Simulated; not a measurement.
Input of the run:

```
crystal:
  lattice:
    - [3.1825784901, 0.0, 0.0]
    - [0.0, 5.1854260745, 0.0]
    - [0.0, 0.0, 24.1873127399]
  atoms:
    - { symbol: Ga, position: [0.0, 0.0008058933, 0.31007992] }
    - { symbol: "N", position: [0.0, 0.6241941067, 0.31007992] }
    - { symbol: Ga, position: [0.5, 0.5008058933, 0.348063936] }
    - { symbol: "N", position: [0.5, 0.1241941067, 0.348063936] }
    - { symbol: Ga, position: [0.5, 0.0008058933, 0.424031968] }
    - { symbol: "N", position: [0.5, 0.6241941067, 0.424031968] }
    - { symbol: Ga, position: [0.0, 0.5008058933, 0.462015984] }
    - { symbol: "N", position: [0.0, 0.1241941067, 0.462015984] }
    - { symbol: Ga, position: [0.0, 0.0008058933, 0.537984016] }
    - { symbol: "N", position: [0.0, 0.6241941067, 0.537984016] }
    - { symbol: Ga, position: [0.5, 0.5008058933, 0.575968032] }
    - { symbol: "N", position: [0.5, 0.1241941067, 0.575968032] }
    - { symbol: Ga, position: [0.5, 0.0008058933, 0.651936064] }
    - { symbol: "N", position: [0.5, 0.6241941067, 0.651936064] }
    - { symbol: Ga, position: [0.0, 0.5008058933, 0.68992008] }
    - { symbol: "N", position: [0.0, 0.1241941067, 0.68992008] }
basis:
  ecutwfc: 420
kpoints:
  mp_grid: { grid: [8, 5, 1] }
hamiltonian:
  xc: pbesol
scf:
  occupations: { method: gaussian, width: 0.05 }
output:
  forces: true
  eigenvalues: true
  write_density: true
  write_potential: true
  elf: true
  volumetric_format: npy
relax:
  adjacent_minimum: "off"
  f_tol: 0.02
  max_steps: 60
efield:
  axis: 3
  dipole_correction: true
  ramp_width: 0.04
```

Run as:
```bash
dft run input.yaml --threads 2 --pin off --max-ram 5120MiB --backend cpu --events-out ev --progress --plain --runs-dir out
```

What does the potential across the slab give for the band edges against vacuum?

From the vacuum level at the right face the ionisation potential is 5.75 eV and the electron affinity 4.14 eV; the left face gives the same. The slab's gap, their difference before rounding, is 1.60 eV. The two vacuum levels agree, so the slab has no net dipole along its normal. The outermost atoms are 9.2 Å apart, which leaves 15.0 Å of vacuum in a cell 24.2 Å high.

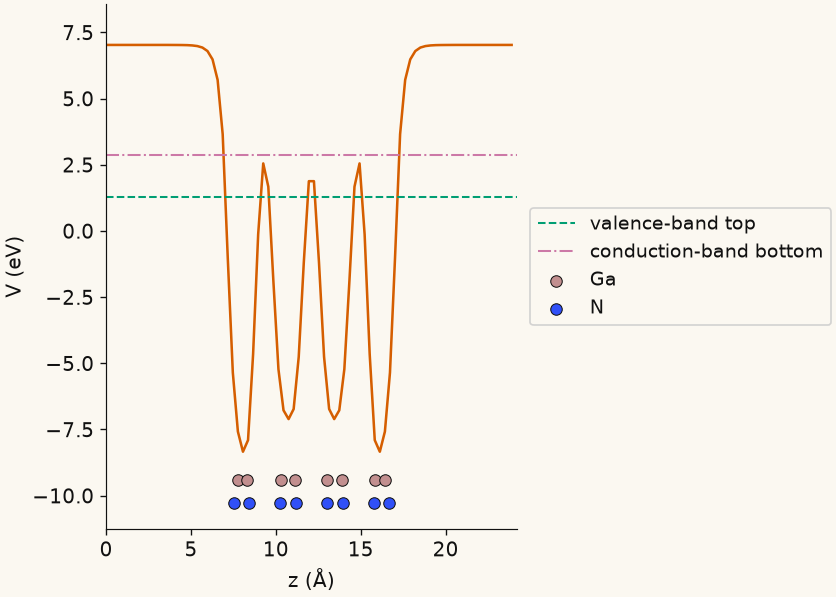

Plane-averaged electrostatic potential energy of an electron across the slab; circles at the bottom mark the heights of the atoms (positions after relaxation).

Cost: the PBEsol relaxation behind this (16 atoms in its input) took 4.5 min of wall time on 2 threads of Arm Neoverse V1, with a peak memory of 0.94 GiB. The host was shared, and the program was a development build.
